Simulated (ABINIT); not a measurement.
## Optical-spectrum calculation of LuAs (part 1 of 2)

LuAs (Fm-3m, 2 atoms in the cell), computed with Kohn-Sham DFT of a periodic cell, LDA, HGH LDA semicore, no spin polarisation (ABINIT 10.8.3).

The structure derives from a Materials Project entry.

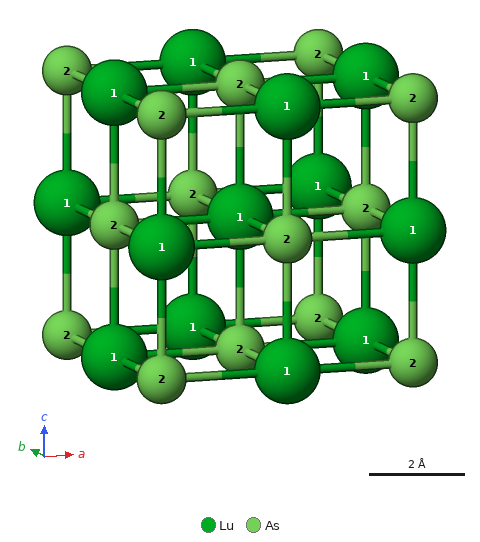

**Figure 1.** The input geometry (ball-and-stick view of the cell 4 times as large as that of the calculation, set on its symmetry axes, seen slightly off an axis; atoms are numbered from 1 in the order of the input). An atom can appear more than once, as a periodic image. Near neighbours in the periodic cell (some may lie outside the picture): Lu has 6 As at 2.84 Å; As has 6 Lu at 2.84 Å.

### Input file
```
# Datasets
ndtset 3

# Pseudopotentials
pp_dirpath "./"
pseudos "Lu_sc.hgh, As.hgh"

# Structure
acell 7.5849975477 7.5849975477 7.5849975477
rprim
     0.0000000000     0.7071067812     0.7071067812
     0.7071067812     0.0000000000     0.7071067812
     0.7071067812     0.7071067812     0.0000000000
ntypat 2
znucl 71 33
natom 2
typat 1 2
xred
            1/2            1/2            1/2
            0.0            0.0            0.0

# Plane-wave basis
ecut 70.0

# k points
ngkpt 6 6 6
nshiftk 4
shiftk
     0.5000000000     0.5000000000     0.5000000000
     0.5000000000     0.0000000000     0.0000000000
     0.0000000000     0.5000000000     0.0000000000
     0.0000000000     0.0000000000     0.5000000000
istwfk *1

# Exchange and correlation
ixc 7

# Bands and occupations
occopt 3
tsmear 0.05 eV

# SCF cycle
nstep 80

# Output
iomode 3
prteig 0
prtebands 0

# Dataset 1: ground state
nband1 19
tolvrs1 1.0e-12
prtden1 1
prtwf1 0
kptopt1 1

# Dataset 2: empty bands at fixed density
iscf2 -3
getden2 1
nband2 25
nbdbuf2 4
tolwfr2 1.0e-12
nstep2 120
prtden2 0
kptopt2 1

# Dataset 3: wave functions and velocity matrix elements in the full zone
optdriver3 8
wfk_task3 "wfk_optics_fullbz"
getwfk3 2
nband3 21
kptopt3 1
prtevk3 1
inclvkb3 2
```

### File optic.abi
```
&FILES
 ddkfile_1 = 'runo_DS3_1_EVK.nc',
 ddkfile_2 = 'runo_DS3_2_EVK.nc',
 ddkfile_3 = 'runo_DS3_3_EVK.nc',
 wfkfile = 'runo_DS3_WFK.nc'
/
&PARAMETERS
 broadening = 0.007350,
 domega = 0.002,
 maxomega = 0.8,
 scissor = 0.000000,
 tolerance = 0.002
/
&COMPUTATIONS
 num_lin_comp = 1,
 lin_comp = 11,
 num_nonlin_comp = 0
/
```

Run on 1 thread of AMD EPYC (Zen 5), 32 GiB of memory available, shared host.

Command:
```bash
abinit run.abi > log 2>&1
optic optic.abi > optic.log 2>&1
```

### Output
```
.Version 10.8.3 of ABINIT
 DATASET    1 : space group Fm -3 m (#225); Bravais cF (face-center cubic)
================================================================================
 Values of the parameters that define the memory need for DATASET  1.
     intxc =       0    ionmov =       0      iscf =       7    lmnmax =       6
     lnmax =       6     mgfft =      60  mpssoang =       4    mqgrid =    3001
     natom =       2  nloc_mem =       1    nspden =       1   nspinor =       1
    nsppol =       1      nsym =      48    n1xccc =       0    ntypat =       2
    occopt =       3   xclevel =       1
       mpw =        8649          nfft =      216000          nkpt =          28
================================================================================
================================================================================

 DATASET    2 : space group Fm -3 m (#225); Bravais cF (face-center cubic)
================================================================================
 Values of the parameters that define the memory need for DATASET  2.
     intxc =       0    ionmov =       0      iscf =      -3    lmnmax =       6
     lnmax =       6     mgfft =      60  mpssoang =       4    mqgrid =    3001
     natom =       2  nloc_mem =       1    nspden =       1   nspinor =       1
    nsppol =       1      nsym =      48    n1xccc =       0    ntypat =       2
    occopt =       3   xclevel =       1
       mpw =        8649          nfft =      216000          nkpt =          28
================================================================================
================================================================================

 DATASET    3 : space group Fm -3 m (#225); Bravais cF (face-center cubic)
================================================================================
 Values of the parameters that define the memory need for DATASET  3.
     intxc =       0    ionmov =       0      iscf =       7    lmnmax =       6
     lnmax =       6     mgfft =      60  mpssoang =       4    mqgrid =    3001
     natom =       2  nloc_mem =       1    nspden =       1   nspinor =       1
    nsppol =       1      nsym =      48    n1xccc =       0    ntypat =       2
    occopt =       3   xclevel =       1
       mpw =        8649          nfft =      216000          nkpt =          28
================================================================================
================================================================================

--------------------------------------------------------------------------------
------------- Echo of variables that govern the present computation ------------
--------------------------------------------------------------------------------
 -outvars: echo values of preprocessed input variables --------
            acell      7.5849975477E+00  7.5849975477E+00  7.5849975477E+00 Bohr
              amu      1.74967000E+02  7.49215900E+01
             ecut      7.00000000E+01 Hartree
           getden1          0
           getden2          1
           getden3          0
           getwfk1          0
           getwfk2          0
           getwfk3          2
             iscf1          7
             iscf2         -3
             iscf3          7
              ixc           7
           jdtset        1    2    3
         kptrlatt        6   -6    6     -6    6    6     -6   -6    6
          kptrlen      6.43608384E+01
            natom           2
            nband1         19
            nband2         25
            nband3         21
           nbdbuf1          0
           nbdbuf2          4
           nbdbuf3          0
           ndtset           3
            ngfft          60      60      60
             nkpt          28
            nstep1         80
            nstep2        120
            nstep3         80
             nsym          48
           ntypat           2
           occopt           3
        optdriver1          0
        optdriver2          0
        optdriver3          8
           prtden1          1
           prtden2          0
           prtden3          1
        prtebands           0
           prteig           0
           prtevk1          0
           prtevk2          0
           prtevk3          1
            prtwf1          0
            prtwf2          1
            prtwf3          1
            rprim      0.0000000000E+00  7.0710678120E-01  7.0710678120E-01
                       7.0710678120E-01  0.0000000000E+00  7.0710678120E-01
                       7.0710678120E-01  7.0710678120E-01  0.0000000000E+00
           shiftk      5.00000000E-01  5.00000000E-01  5.00000000E-01
          spgroup         225
           tolvrs1     1.00000000E-12
           tolvrs2     0.00000000E+00
           tolvrs3     0.00000000E+00
           tolwfr1     0.00000000E+00
           tolwfr2     1.00000000E-12
           tolwfr3     0.00000000E+00
           tsmear      1.83746611E-03 Hartree
            typat      1  2
         wfk_task1          0
         wfk_task2          0
         wfk_task3          7
           xangst      2.8381907451E+00  2.8381907451E+00  2.8381907451E+00
                       0.0000000000E+00  0.0000000000E+00  0.0000000000E+00
            xcart      5.3634032014E+00  5.3634032014E+00  5.3634032014E+00
                       0.0000000000E+00  0.0000000000E+00  0.0000000000E+00
             xred      5.0000000000E-01  5.0000000000E-01  5.0000000000E-01
                       0.0000000000E+00  0.0000000000E+00  0.0000000000E+00
            znucl       71.00000   33.00000

================================================================================

 chkinp: Checking input parameters for consistency, jdtset=   1.

 chkinp: Checking input parameters for consistency, jdtset=   2.

 chkinp: Checking input parameters for consistency, jdtset=   3.

================================================================================
== DATASET  1 ==================================================================

--- !DatasetInfo
iteration_state: {dtset: 1, }
dimensions: {natom: 2, nkpt: 28, mband: 19, nsppol: 1, nspinor: 1, nspden: 1, mpw: 8649, }
cutoff_energies: {ecut:  70.0, pawecutdg:  -1.0, }
electrons: {nelect:   3.00000000E+01, charge:   0.00000000E+00, occopt:   3.00000000E+00, tsmear:   1.83746611E-03, }
meta: {optdriver: 0, ionmov: 0, optcell: 0, iscf: 7, paral_kgb: 0, }
...

 Exchange-correlation functional for the present dataset will be:
  LDA: Perdew-Wang 92 LSD fit to Ceperley-Alder data - ixc=7
  J.P.Perdew and Y.Wang, PRB 45, 13244 (1992)

 Real(R)+Recip(G) space primitive vectors, cartesian coordinates (Bohr,Bohr^-1):
 R(1)=  0.0000000  5.3634032  5.3634032  G(1)= -0.0932244  0.0932244  0.0932244
 R(2)=  5.3634032  0.0000000  5.3634032  G(2)=  0.0932244 -0.0932244  0.0932244
 R(3)=  5.3634032  5.3634032  0.0000000  G(3)=  0.0932244  0.0932244 -0.0932244
 Unit cell volume ucvol=  3.0856832E+02 bohr^3
 Angles (23,13,12)=  6.00000000E+01  6.00000000E+01  6.00000000E+01 degrees

 getcut: wavevector=  0.0000  0.0000  0.0000  ngfft=  60  60  60
         ecut(hartree)=     70.000   => boxcut(ratio)=   2.10030

--- Pseudopotential description ------------------------------------------------
- pspini: atom type   1  psp file is ./Lu_sc.hgh
  71.00000  25.00000     10605                znucl, zion, pspdat
    3    1    3    0      2001   0.00000      pspcod,pspxc,lmax,lloc,mmax,r2well

 pspatm : COMMENT -
  the projectors are not normalized,
  so that the KB energies are not consistent with
  definition in PRB44, 8503 (1991).
  However, this does not influence the results obtained hereafter.

- pspini: atom type   2  psp file is ./As.hgh
  33.00000   5.00000     10605                znucl, zion, pspdat
    3    1    2    0      2001   0.00000      pspcod,pspxc,lmax,lloc,mmax,r2well

 pspatm : COMMENT -
  the projectors are not normalized,
  so that the KB energies are not consistent with
  definition in PRB44, 8503 (1991).
  However, this does not influence the results obtained hereafter.

   2.11792930E+03                                ecore*ucvol(ha*bohr**3)
--------------------------------------------------------------------------------

================================================================================

--- !BeginCycle
iteration_state: {dtset: 1, }
solver: {iscf: 7, nstep: 80, nline: 4, wfoptalg: 0, }
tolerances: {tolvrs: 1.00E-12, }
...

     iter   Etot(hartree)      deltaE(h)  residm     vres2
 ETOT  1  -216.59612190291    -2.166E+02 2.285E+01 7.449E+05
 ETOT  2  -189.05966944337     2.754E+01 8.455E-01 7.799E+05
 ETOT  3  -250.62126265386    -6.156E+01 4.278E+00 7.973E+04
 ETOT  4  -249.68763403965     9.336E-01 3.719E+00 1.934E+05
 ETOT  5  -254.13374383095    -4.446E+00 1.640E+00 1.185E+05
 ETOT  6  -253.06398027701     1.070E+00 3.804E-01 1.389E+05
 ETOT  7  -261.68314882924    -8.619E+00 7.564E-02 4.012E+03
 ETOT  8  -256.20222926829     5.481E+00 6.945E-02 8.789E+04
 ETOT  9  -254.85963793079     1.343E+00 4.722E-02 1.215E+05
 ETOT 10  -259.76479303361    -4.905E+00 2.478E-02 3.497E+04
 ETOT 11  -261.46817560037    -1.703E+00 1.223E-02 8.199E+03
 ETOT 12  -253.97318131419     7.495E+00 3.154E-02 7.123E+04
 ETOT 13  -262.11754780233    -8.144E+00 1.094E-02 1.142E+02
 ETOT 14  -262.12873784209    -1.119E-02 3.267E-03 1.252E+02
 ETOT 15  -262.13245490739    -3.717E-03 6.147E-04 4.241E+01
 ETOT 16  -262.12384018015     8.615E-03 4.042E-03 1.244E+02
 ETOT 17  -262.12203920265     1.801E-03 1.721E-04 1.545E+02
 ETOT 18  -262.12604693603    -4.008E-03 5.980E-04 1.198E+02
 ETOT 19  -262.13279137095    -6.744E-03 9.452E-05 5.478E+01
 ETOT 20  -262.13471783147    -1.926E-03 1.556E-04 3.443E+01
 ETOT 21  -262.13802119305    -3.303E-03 6.580E-05 3.304E-01
 ETOT 22  -262.13807805999    -5.687E-05 1.046E-04 1.544E-03
 ETOT 23  -262.13808180798    -3.748E-06 3.995E-05 1.823E-02
 ETOT 24  -262.13808603464    -4.227E-06 6.788E-05 1.164E-04
 ETOT 25  -262.13808622416    -1.895E-07 2.565E-05 3.167E-03
 ETOT 26  -262.13808694894    -7.248E-07 4.289E-05 1.449E-05
 ETOT 27  -262.13808706402    -1.151E-07 1.573E-05 9.106E-06
 ETOT 28  -262.13808711342    -4.940E-08 2.648E-05 2.042E-07
 ETOT 29  -262.13808713146    -1.804E-08 9.628E-06 7.555E-06
 ETOT 30  -262.13808714109    -9.628E-09 1.607E-05 7.362E-07
 ETOT 31  -262.13808714463    -3.543E-09 5.764E-06 2.292E-06
 ETOT 32  -262.13808714666    -2.028E-09 9.646E-06 1.292E-07
 ETOT 33  -262.13808714741    -7.515E-10 3.452E-06 3.270E-07
 ETOT 34  -262.13808714774    -3.299E-10 5.761E-06 8.768E-07
 ETOT 35  -262.13808714800    -2.602E-10 2.053E-06 4.734E-08
 ETOT 36  -262.13808714806    -5.713E-11 3.434E-06 1.766E-07
 ETOT 37  -262.13808714808    -2.376E-11 1.223E-06 3.782E-08
 ETOT 38  -262.13808714811    -3.126E-11 2.044E-06 2.723E-08
 ETOT 39  -262.13808714812    -9.436E-12 7.271E-07 9.928E-10
 ETOT 40  -262.13808714813    -4.945E-12 1.390E-06 1.054E-08
 ETOT 41  -262.13808714816    -3.280E-11 4.329E-07 2.662E-09
 ETOT 42  -262.13808714811     4.604E-11 1.046E-06 4.831E-09
 ETOT 43  -262.13808714814    -2.240E-11 2.578E-07 1.949E-09
 ETOT 44  -262.13808714814    -6.025E-12 7.869E-07 2.034E-09
 ETOT 45  -262.13808714817    -3.217E-11 1.536E-07 8.421E-10
 ETOT 46  -262.13808714813     4.019E-11 5.924E-07 1.636E-11
```
